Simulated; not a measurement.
**A series of single points on Ti₂C**

System: Ti₂C (R-3m, 3 atoms in the cell).
Method: Kohn-Sham DFT of a periodic cell, PBEsol, built-in PAW, no spin polarisation.

The 5 runs differ only in the geometry, by an even scaling of the cell at fixed fractional positions. The structure derives from a Materials Project entry.

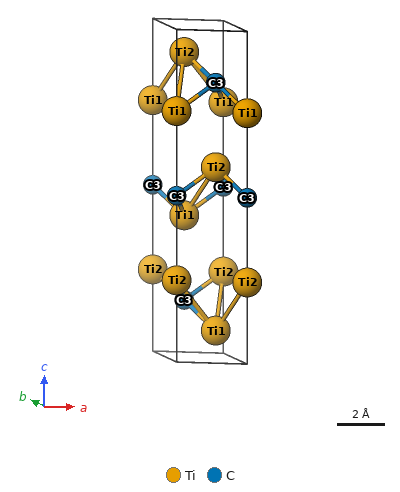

Figure 1. The structure of run 3 (ball-and-stick view of the cell 3 times as large as that of the calculation, set on its symmetry axes, seen slightly off an axis; atoms are numbered from 1 in the order of the input).

**Input of run 3**
```yaml
crystal:
  lattice:
    - [1.5303576132, 0.8835523799, 4.7814616989]
    - [-1.5303576132, 0.8835523799, 4.7814616989]
    - [0.0, -1.7671047599, 4.7814616989]
  atoms:
    - { symbol: Ti, position: [0.75450217, 0.75450217, 0.75450217] }
    - { symbol: Ti, position: [0.24549783, 0.24549783, 0.24549783] }
    - { symbol: C, position: [0.5, 0.5, 0.5] }
hamiltonian:
  xc: pbesol
  pseudopotentials: { kind: paw }
kpoints:
  mp_grid: { grid: [10, 10, 10] }
scf:
  occupations: { method: fermi_dirac, width: 0.05 }
output:
  forces: true
  stress: true
  eigenvalues: true
```

Command:
```bash
dft run input.yaml --threads 2 --pin off --max-ram 5632MiB --backend cpu --events-out ev --progress --plain --runs-dir out
```

Run 4 differs from it as follows:
```diff
-    - [1.5303576132, 0.8835523799, 4.7814616989]
-    - [-1.5303576132, 0.8835523799, 4.7814616989]
-    - [0.0, -1.7671047599, 4.7814616989]
+    - [1.540698181, 0.8895225095, 4.8137698526]
+    - [-1.540698181, 0.8895225095, 4.8137698526]
+    - [0.0, -1.7790450191, 4.8137698526]
```

**Results, with one run withheld**

| run | volume per atom (Å³) | free energy per atom, from the lowest run given (meV) | pressure (GPa) |
| --- | --- | --- | --- |
| 1 | 12.403 | 10.86 | 7.80 |
| 2 | 12.667 | 1.85 | 3.22 |
| 3 | 12.931 | 0.00 | −0.91 |
| 4 | 13.194 | ? | ? |
| 5 | 13.722 | 30.81 | −11.04 |

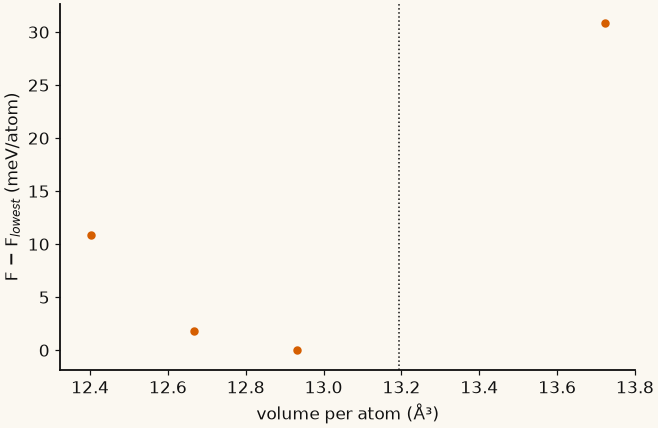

Figure 2. Free energy per atom of the runs given; the dotted line marks run 4.

Estimate the energy of run 4 from the others.

A quadratic polynomial in V^(−2/3) (the Birch–Murnaghan form), fitted to the 4 runs given, misses them by at most 0.01 meV per atom. With x = V^(−2/3) − 0.18166 Å⁻², it reads F = −0.073724 − 454.9 x + 5.3419e+05 x² (meV per atom). At run 4 it gives 4.61 meV per atom, and the run itself gives 4.62. The slope of the fit gives a pressure −dF/dV of −4.63 GPa there, and the run prints −4.64 GPa. The fit has its minimum at 12.870 Å³ per atom, where V d²F/dV² gives 196 GPa. Cell shape and fractional positions are held, so this is the stiffness under even scaling; the relaxed bulk modulus wasn't computed.

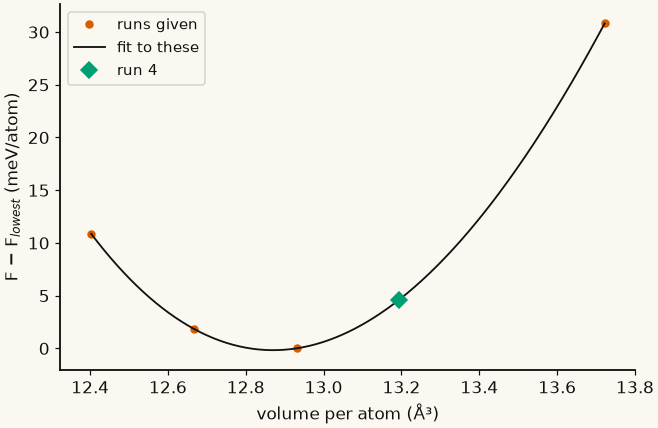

Figure 3. The fit and the withheld run.

**Output, shortened to warnings, some set-up lines, iterations and results (run 4)**
```
Basis set: ecut = 420 eV, 785 PW (Γ), FFT grids on a1−a3, a2−a3, a3, exchange–correlation on 48×48×72 points (8 copies of the dense FFT grid, shifted against one another)
Symmetry: 12 space group operations
k-points: 116 of 1000
Initial density: superposition of atomic densities (neutral atoms: chi_scale 0, normalization atom), corrected by the library's trained network
[...]
SCF iter   1: F=—  HF=-5196.604327 eV  |F-HF|=—  |Δ(HF+E_count)|=         —  Δρ=8.90e-3  dr2=2.61e-2  ethr=1.77e-3  ⟨swp⟩=4.2  Hψ=8106  notcnv=0
SCF iter   2: F=—  HF=-5196.597562 eV  |F-HF|=—  |Δ(HF+E_count)|=   6.77e-3  Δρ=4.65e-3  dr2=9.98e-3  ethr=9.33e-5  ⟨swp⟩=2.0  Hψ=3430  notcnv=0
SCF iter   3: F=—  HF=-5196.594856 eV  |F-HF|=—  |Δ(HF+E_count)|=   2.71e-3  Δρ=9.52e-4  dr2=8.65e-4  ethr=3.56e-5  ⟨swp⟩=2.2  Hψ=2751  notcnv=0
SCF iter   4: F=—  HF=-5196.594683 eV  |F-HF|=—  |Δ(HF+E_count)|=   1.73e-4  Δρ=3.68e-4  dr2=7.24e-5  ethr=3.09e-6  ⟨swp⟩=2.0  Hψ=2726  notcnv=0
SCF iter   5: F=—  HF=-5196.594668 eV  |F-HF|=—  |Δ(HF+E_count)|=   1.47e-5  Δρ=8.28e-5  dr2=4.12e-6  ethr=2.59e-7  ⟨swp⟩=2.0  Hψ=2787  notcnv=0
SCF iter   6: F=—  HF=-5196.594667 eV  |F-HF|=—  |Δ(HF+E_count)|=   6.38e-7  Δρ=2.16e-5  dr2=1.71e-7  ethr=1.47e-8  ⟨swp⟩=2.0  Hψ=2665  notcnv=0
SCF iter   7: F=-5196.594667 eV  HF=-5196.594667 eV  |F-HF|=8.34e-9  |Δ(HF+E_count)|=   3.02e-8  Δρ=7.20e-6  dr2=1.88e-8  ethr=3.57e-10  ⟨swp⟩=4.2  Hψ=6575  notcnv=0
SCF 1 converged in 7 iterations: F = -5196.594667 eV  dr2 = 1.88e-8
SCF converged after 7 iterations
Free energy (F): -5196.594667 eV
Harris-Foulkes:  -5196.594667 eV  (|F-HF|=8.34e-9)
Internal energy: -5196.577460 eV  (E = F + TS)
E sigma→0 (E₀):  -5196.586064 eV
Entropy (-TS):   -0.017207 eV (-5.736 meV/atom)
Fermi energy:    13.171663 eV
--- Per-component energies (eV) ---
  E_band       = -295.268878
  E_kinetic    = 633.966370
  E_local      = -1768.652660  (includes V_loc(G=0)·N_el)
  E_nonlocal   = 42.556924
  E_hartree    = 723.375091
  E_xc         = -242.787837
  E_vxc        = -304.594138  (∫ρ·V_xc dr)
  E_paw        = -2138.694887  (= ΣΔE_a)
  E_vpaw       = -345.296465  (= ΣTr[D̂ρ^β])
  E_aug_tail   = 0.000260  (compensation charges beyond the density's cutoff)
  E_ewald      = -2446.640590
  E_core_change = 0.299869  (= ΣΔE_core)
  E_smearing   = -0.017207  (= −TS)
  E_closure    = -0.000000  (closes the sum)
  Σ components = -5196.594667   (vs F -5196.594667, Δ=0.00e0)
--- Forces (eV/Å), atoms counted from 1 ---
  atom   1  Ti     0.00000000    -0.00000000     0.18780134
  atom   2  Ti     0.00000000     0.00000000    -0.18780134
  atom   3  C      0.00000000    -0.00000000    -0.00000000
  max |Σ_I F_I| component: 9.25e-18 eV/Å
--- Stress (GPa, compression-positive) ---
       -4.859914       0.000000      -0.000000
        0.000000      -4.859914      -0.000000
        0.000000      -0.000000      -4.193796
  P = ⅓ Tr σ = -4.6379 GPa (-46.379 kbar)
```
